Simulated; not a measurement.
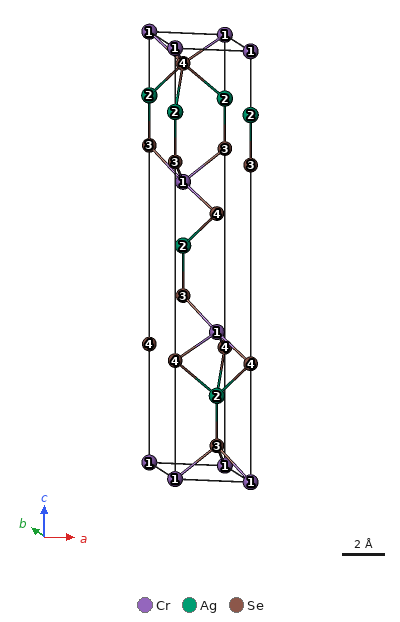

Figure 1. The input geometry (ball-and-stick view of the cell 3 times as large as that of the calculation, set on its symmetry axes, seen slightly off an axis; atoms are numbered from 1 in the order of the input). An atom can appear more than once, as a periodic image. Near neighbours in the periodic cell (some may lie outside the picture): Cr has 6 Se at 2.46 to 2.59 Å; Ag has 4 Se at 2.46 to 2.85 Å; Se has 1 Ag at 2.46 Å and 3 Cr at 2.59 Å; Se has 3 Ag at 2.85 Å and 3 Cr at 2.46 Å.

# Run report: CrAgSe2, single-point calculation (part 1 of 2)

System: CrAgSe2 (4 atoms in the cell).
Method: DFT PBE+U, scalar-relativistic, plane waves, PAW, Ueff = 4 eV on Cr atom 1 d, spin-polarised.

The structure derives from an entry of the Crystallography Open Database. It belongs to a series of runs on one base structure; here: from atoms, default search. Figures and captions count atoms from 1; the log counts them from 0 in places.

**Log**
```
basis.fft_grid_basis auto: the FFT boxes are laid along the combinations [[1, -1, 0], [0, 1, 0], [0, -1, 1]] of the cell's own vectors, 3.682, 7.389 and 3.682 Å long. The dense box has 25×50×25 points. Along the cell's own vectors, as sized, it would have 50×50×50, 4.00 times as many. Of the 6 symmetry operations that the crystal satisfies within crystal.symmetry.tolerance (time reversal apart; of a slab, those that keep its plane) the dense box along the cell's own vectors carries 6, and the one as laid loses 4 of those. basis.fft_grid_basis: typed keeps the cell's own vectors: state it where this run's energies or levels are differenced outside the engine with another run's, or held beside a run that keeps those vectors. Those combinations have planes normal to reciprocal vector 3, as the cell's own vectors have. Each planar average written beside output.write_density, output.write_potential has a row for each plane of the box: 25. The volumetric files lie along those combinations, not along the cell's own vectors: a cube or XSF file states them, and fields.json those of NumPy files.
Cr: projections on atomic orbitals take those of the free atom [Ne] 3s2 3p6 3d5 4s1, of charge +0.00 (hamiltonian.pseudopotentials.projection_atoms); the dataset's partial waves leave at most 7.0e-7 of an orbital's norm unspanned inside its sphere
Ag: projections on atomic orbitals take those of the free atom [Ar 3d10] 4s2 4p6 4d10 5s1, of charge +0.00 (hamiltonian.pseudopotentials.projection_atoms); the dataset's partial waves leave at most 1.2e-5 of an orbital's norm unspanned inside its sphere
Se: projections on atomic orbitals take those of the free atom [Ar] 3d10 4s2 4p4, of charge +0.00 (hamiltonian.pseudopotentials.projection_atoms); the dataset's partial waves leave at most 2.3e-6 of an orbital's norm unspanned inside its sphere
Engine: dft, aarch64-unknown-linux-gnu
Pseudopotentials: kind: paw
Pseudopotential: Cr, paw, valence charge 14, recommended cutoff 420 eV (normal), Cr.paw
Pseudopotential: Ag, paw, valence charge 19, recommended cutoff 420 eV (normal), Ag.paw
Pseudopotential: Se, paw, valence charge 16, recommended cutoff 420 eV (normal), Se.paw
Functional definition: PBE
  parameter kappa = 0.804
  parameter beta = 0.06672455060314922
  exchange = pbe_x(kappa = kappa, mu = beta*pi^2/3)
  correlation = pbe_c(beta = beta)
Crystal: 4 atoms, lattice volume = 83.086 Å³
Basis set: ecut = 420 eV, 1637 PW (Γ), FFT grids on a1−a2, a2, −a2+a3, exchange–correlation on 50×100×50 points (8 copies of the dense FFT grid, shifted against one another)
Bands: 41, of which v1, the nominal top of the filled ones, is band 33 counted from 1 (32 counted from 0)
Symmetry: 6 space group operations
Space group: R3m (ITA 160), of the structure as read, at distance tolerance 4.4e-5 Å
Magnetic group: BNS 160.65 (UNI 1295), of the structure as read, at distance tolerance 4.4e-5 Å
k-points: 32 of 216 (time reversal used)
Non-local potential: Cr, projectors of the file, l = 0: 3, l = 1: 2, l = 2: 3, l = 3: 1
Non-local potential: Ag, projectors of the file, l = 0: 3, l = 1: 2, l = 2: 2, l = 3: 1
Non-local potential: Se, projectors of the file, l = 0: 2, l = 1: 2, l = 2: 3, l = 3: 1
PAW form: soft (Blöchl's): semilocal exchange-correlation on the pseudo side does not see the compensation charge
PAW one-centre angular grid: Cr, 590 points (default); XC on 64 Gauss nodes
PAW one-centre angular grid: Ag, 590 points (default); XC on 64 Gauss nodes
PAW one-centre angular grid: Se, 590 points (default); XC on 64 Gauss nodes
Initial density: superposition of atomic densities (chi_scale 0.1, normalization cell, long waves kept (reshape's long-wave potential 0.12 eV rms))
Starting moments: Σ|m| = 3 μB on 1 of 4 sites
Initial wavefunctions: pseudopotential atomic-orbital guess
Functional: x = pbe(κ = 0.804, μ = 0.2195149727645171), c = pbe(β = 0.06672455060314922)
SCF iter   1: F=—  HF=-21905.781841 eV  |F-HF|=—  |Δ(HF+E_count)|=         —  Δρ=5.75e-2 (↑5.75e-2 ↓2.53e-2)  dr2=1.11e1  dr2_m=4.36e-1  M=3.108 μB ∫|m|=4.264 μB  β_m=1.00  ethr=3.10e-3  ⟨swp⟩=5.7  Hψ=8962  notcnv=0  defer=6
preconditioner: auto → Kerker (q_TF=auto, 2.619 Å⁻¹)  [metal: Δε(μ)=0.041 eV  Ē_g=8.778 eV  σ=0.050 eV  W_gap=0.42  n_scr=28 (ndim 8)  ℏωp=21.9 eV  f_vac=0.043  D(μ)=1.02/eV (n_scr^D=2)]
spin=Collinear: Kerker preconditioning applied to the charge; magnetization (m = ρ↑ − ρ↓) channel mixes plain (no charge-response kernel on spin).
SCF iter   2: F=—  HF=-21905.321742 eV  |F-HF|=—  |Δ(HF+E_count)|=   4.60e-1  Δρ=1.63e-2 (↑1.63e-2 ↓1.28e-2)  dr2=2.22e0  dr2_m=2.64e-2  M=3.018 μB ∫|m|=4.392 μB  β_m=1.00  ethr=3.10e-3  ⟨swp⟩=2.7  Hψ=4204  notcnv=0  defer=164
SCF iter   3: F=—  HF=-21905.400346 eV  |F-HF|=—  |Δ(HF+E_count)|=   7.86e-2  Δρ=1.17e-2 (↑1.17e-2 ↓9.50e-3)  dr2=1.21e0  dr2_m=4.07e-3  M=3.001 μB ∫|m|=4.430 μB  β_m=1.00  ethr=3.10e-3  ⟨swp⟩=2.0  Hψ=2869  notcnv=0  defer=164
SCF iter   4: F=—  HF=-21905.302834 eV  |F-HF|=—  |Δ(HF+E_count)|=   9.75e-2  Δρ=3.95e-3 (↑3.95e-3 ↓3.27e-3)  dr2=9.09e-2  dr2_m=1.53e-3  M=3.001 μB ∫|m|=4.436 μB  β_m=1.00  ethr=1.87e-3  ⟨swp⟩=2.8  Hψ=4167  notcnv=0  defer=166
SCF iter   5: F=—  HF=-21905.347146 eV  |F-HF|=—  |Δ(HF+E_count)|=   4.43e-2  Δρ=4.98e-3 (↑4.98e-3 ↓2.73e-3)  dr2=7.44e-2  dr2_m=2.68e-3  M=3.000 μB ∫|m|=4.376 μB  β_m=0.30  ethr=1.40e-4  ⟨swp⟩=2.1  Hψ=3484  notcnv=0  defer=169
SCF iter   6: F=—  HF=-21905.378150 eV  |F-HF|=—  |Δ(HF+E_count)|=   3.10e-2  Δρ=4.62e-3 (↑4.62e-3 ↓2.98e-3)  dr2=5.57e-2  dr2_m=8.56e-4  M=3.011 μB ∫|m|=4.424 μB  β_m=1.00  ethr=1.14e-4  ⟨swp⟩=2.2  Hψ=4746  notcnv=0  defer=169
SCF iter   7: F=—  HF=-21905.390309 eV  |F-HF|=—  |Δ(HF+E_count)|=   1.22e-2  Δρ=2.01e-3 (↑1.09e-3 ↓2.01e-3)  dr2=8.96e-3  dr2_m=3.35e-4  M=3.004 μB ∫|m|=4.383 μB  β_m=0.30  ethr=8.56e-5  ⟨swp⟩=2.0  Hψ=3023  notcnv=0  defer=169
SCF iter   8: F=—  HF=-21905.398845 eV  |F-HF|=—  |Δ(HF+E_count)|=   8.54e-3  Δρ=1.05e-3 (↑1.05e-3 ↓1.04e-3)  dr2=4.20e-4  dr2_m=6.94e-4  M=3.002 μB ∫|m|=4.356 μB  β_m=0.30  ethr=1.38e-5  ⟨swp⟩=2.0  Hψ=3957  notcnv=0  defer=169
SCF iter   9: F=—  HF=-21905.406955 eV  |F-HF|=—  |Δ(HF+E_count)|=   8.11e-3  Δρ=2.51e-3 (↑2.51e-3 ↓5.01e-4)  dr2=5.03e-3  dr2_m=1.57e-3  M=3.001 μB ∫|m|=4.326 μB  β_m=0.30  ethr=6.47e-7  ⟨swp⟩=2.0  Hψ=4467  notcnv=0  defer=169
SCF iter  10: F=—  HF=-21905.411860 eV  |F-HF|=—  |Δ(HF+E_count)|=   4.90e-3  Δρ=1.13e-3 (↑1.13e-3 ↓8.04e-4)  dr2=3.24e-4  dr2_m=6.88e-4  M=3.001 μB ∫|m|=4.319 μB  β_m=0.30  ethr=6.47e-7  ⟨swp⟩=2.0  Hψ=4764  notcnv=0  defer=169
SCF iter  11: F=—  HF=-21905.414524 eV  |F-HF|=—  |Δ(HF+E_count)|=   2.66e-3  Δρ=1.48e-3 (↑1.48e-3 ↓6.26e-4)  dr2=1.17e-3  dr2_m=8.30e-4  M=3.000 μB ∫|m|=4.302 μB  β_m=0.30  ethr=4.98e-7  ⟨swp⟩=2.3  Hψ=3547  notcnv=0  defer=169
SCF iter  12: F=—  HF=-21905.416097 eV  |F-HF|=—  |Δ(HF+E_count)|=   1.57e-3  Δρ=9.05e-4 (↑4.72e-4 ↓9.05e-4)  dr2=2.03e-4  dr2_m=3.42e-4  M=3.001 μB ∫|m|=4.298 μB  β_m=0.30  ethr=4.98e-7  ⟨swp⟩=2.0  Hψ=4478  notcnv=0  defer=169
SCF iter  13: F=—  HF=-21905.417101 eV  |F-HF|=—  |Δ(HF+E_count)|=   1.00e-3  Δρ=7.71e-4 (↑6.09e-4 ↓7.71e-4)  dr2=4.33e-5  dr2_m=3.57e-4  M=3.001 μB ∫|m|=4.287 μB  β_m=0.30  ethr=3.12e-7  ⟨swp⟩=1.8  Hψ=2644  notcnv=0  defer=169
SCF iter  14: F=—  HF=-21905.417787 eV  |F-HF|=—  |Δ(HF+E_count)|=   6.86e-4  Δρ=6.92e-4 (↑5.49e-4 ↓6.92e-4)  dr2=3.69e-5  dr2_m=2.92e-4  M=3.000 μB ∫|m|=4.279 μB  β_m=0.30  ethr=6.66e-8  ⟨swp⟩=2.0  Hψ=4544  notcnv=0  defer=169
SCF iter  15: F=—  HF=-21905.418249 eV  |F-HF|=—  |Δ(HF+E_count)|=   4.62e-4  Δρ=6.74e-4 (↑6.74e-4 ↓5.55e-4)  dr2=2.06e-5  dr2_m=2.87e-4  M=3.000 μB ∫|m|=4.269 μB  β_m=0.30  ethr=5.67e-8  ⟨swp⟩=2.0  Hψ=3588  notcnv=0  defer=169
Mixer restart at iter 15: flushing history
spin-set hold released at iteration 15 (site moments contracting): the magnetisation degrees of freedom join the quasi-Newton model from the next iteration; the mixer history was flushed
SCF iter  16: F=—  HF=-21905.418613 eV  |F-HF|=—  |Δ(HF+E_count)|=   3.64e-4  Δρ=7.30e-4 (↑7.30e-4 ↓4.54e-4)  dr2=1.02e-4  dr2_m=2.67e-4  M=3.000 μB ∫|m|=4.261 μB  β_m=0.65  ethr=3.16e-8  ⟨swp⟩=2.0  Hψ=3418  notcnv=0  defer=169
SCF iter  17: F=—  HF=-21905.419163 eV  |F-HF|=—  |Δ(HF+E_count)|=   5.50e-4  Δρ=5.43e-4 (↑5.43e-4 ↓3.20e-4)  dr2=1.01e-4  dr2_m=1.40e-4  M=3.000 μB ∫|m|=4.246 μB  β_m=0.82  ethr=3.16e-8  ⟨swp⟩=2.1  Hψ=4482  notcnv=0  defer=169
SCF iter  18: F=—  HF=-21905.419503 eV  |F-HF|=—  |Δ(HF+E_count)|=   3.41e-4  Δρ=3.87e-4 (↑3.87e-4 ↓1.15e-4)  dr2=8.91e-5  dr2_m=4.62e-5  M=3.000 μB ∫|m|=4.225 μB  β_m=0.78  ethr=3.16e-8  ⟨swp⟩=2.4  Hψ=4529  notcnv=0  defer=170
SCF iter  19: F=—  HF=-21905.419555 eV  |F-HF|=—  |Δ(HF+E_count)|=   5.19e-5  Δρ=6.31e-5 (↑1.85e-5 ↓6.31e-5)  dr2=8.18e-6  dr2_m=5.07e-7  M=3.000 μB ∫|m|=4.216 μB  β_m=0.89  ethr=3.16e-8  ⟨swp⟩=2.0  Hψ=4534  notcnv=0  defer=170
SCF iter  20: F=—  HF=-21905.419557 eV  |F-HF|=—  |Δ(HF+E_count)|=   1.60e-6  Δρ=2.05e-5 (↑8.46e-6 ↓2.05e-5)  dr2=1.62e-6  dr2_m=6.26e-8  M=3.000 μB ∫|m|=4.214 μB  β_m=0.94  ethr=1.26e-8  ⟨swp⟩=2.5  Hψ=3844  notcnv=0  defer=170
SCF iter  21: F=—  HF=-21905.419557 eV  |F-HF|=—  |Δ(HF+E_count)|=   1.49e-7  Δρ=1.06e-5 (↑1.06e-5 ↓5.45e-6)  dr2=8.07e-7  dr2_m=1.31e-8  M=3.000 μB ∫|m|=4.213 μB  β_m=0.80  ethr=2.49e-9  ⟨swp⟩=2.0  Hψ=4212  notcnv=0  defer=170
SCF iter  22: F=—  HF=-21905.419557 eV  |F-HF|=—  |Δ(HF+E_count)|=   1.75e-7  Δρ=5.02e-6 (↑5.02e-6 ↓4.92e-6)  dr2=2.87e-7  dr2_m=6.37e-10  M=3.000 μB ∫|m|=4.213 μB  β_m=0.90  ethr=1.24e-9  ⟨swp⟩=2.0  Hψ=3916  notcnv=0  defer=170
SCF iter  23: F=-21905.419557 eV  HF=-21905.419557 eV  |F-HF|=6.44e-9  |Δ(HF+E_count)|=   2.66e-8  Δρ=2.27e-6 (↑2.27e-6 ↓1.21e-6)  dr2=1.51e-8  dr2_m=4.26e-10  M=3.000 μB ∫|m|=4.213 μB  ethr=1.54e-10  ⟨swp⟩=11.6  Hψ=16823  notcnv=0
SCF 1 converged in 23 iterations: F = -21905.419557 eV  dr2 = 1.51e-8
  greatest PAW one-centre occupation: 1.000 electrons in one spin orbital (limit 2), on the Ag atom at site 1 (counted from 0), in its partial waves of l = 0
```

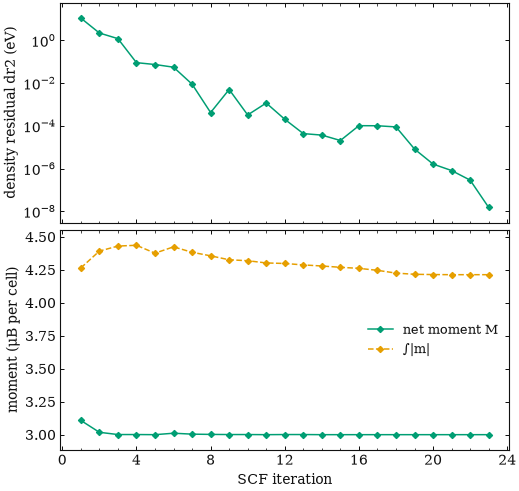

Figure 2. Convergence of the self-consistent field: density residual dr2 and magnetic moment against the SCF iteration. The residual falls unevenly and jumps up by a factor of two or more 3 times on the way down. The net moment goes from 3.1 to 3.0 μB per cell.

```
SCF converged after 23 iterations
Magnetization: 3.0002 μB (34.0001 up, 30.9999 down)
Absolute magnetization: 4.1865 μB (∫|ρ↑−ρ↓|, with the PAW one-centre terms)
Spin contamination: 0.3340 ħ² per cell (⟨S²⟩ above its minimum at these occupations)
Per-site moments (μB) at R_I (Å): [(3.155203208957743, 1.0148434660390377), (-0.03324474910842693, 1.0158561565020003), (-0.22531359501185186, 1.0158561565020003), (-0.15069551097419934, 1.0148434660390377)]
Free energy (F): -21905.419557 eV
Harris-Foulkes:  -21905.419557 eV  (|F-HF|=6.44e-9)
Internal energy: -21905.418966 eV  (E = F + TS)
E sigma→0 (E₀):  -21905.419261 eV
Entropy (-TS):   -0.000591 eV (-0.148 meV/atom)
Fermi energy:    10.993788 eV
--- Per-component energies (eV) ---
  E_band       = -1288.443888
  E_kinetic    = 1109.358030
  E_local      = -9257.899644  (includes V_loc(G=0)·N_el)
  E_nonlocal   = -1026.470749
  E_hartree    = 4359.857485
  E_xc         = -532.175912
  E_vxc        = -608.279277  (∫ρ·V_xc dr)
  E_hubbard    = 2.036649  (on-site DFT+U / exact-exchange correction)
  E_vhub       = -5.475973  (the Hubbard potential's part of the band-sum identity)
  E_paw        = -8924.504182  (= ΣΔE_a)
  E_vpaw       = -219.390880  (= ΣTr[D̂ρ^β])
  E_aug_tail   = -0.000481  (compensation charges beyond the density's cutoff)
  E_ewald      = -7635.620161
  E_smearing   = -0.000591  (= −TS)
  E_closure    = 0.000000  (closes the sum)
  Σ components = -21905.419557   (vs F -21905.419557, Δ=0.00e0)
--- Forces (eV/Å), atoms counted from 1 ---
  atom   1  Cr     0.00000000     0.00000000    -1.90908085
  atom   2  Ag    -0.00000000    -0.00000000    -0.40501972
  atom   3  Se    -0.00000000    -0.00000000     0.72947715
  atom   4  Se    -0.00000000    -0.00000000     1.58457976
  max |Σ_I F_I| component: 4.37e-5 eV/Å
--- Stress (GPa, compression-positive) ---
        6.125187       0.000000       0.000000
        0.000000       6.125187       0.000000
        0.000000       0.000000       5.258626
  P = ⅓ Tr σ = 5.8363 GPa (58.363 kbar)
--- Band table (eV; the first three rows and the last of 64) ---
```

The run behind this (4 atoms in its input) took 25 s on 2 threads of Arm Neoverse V2, with a peak memory of 0.51 GiB. The command was `dft run input.yaml --threads 2 --pin off --max-ram 3072MiB --backend cpu --events-out ev --progress --plain --runs-dir out`. The host was shared, so the time is rough. The program was a development build.
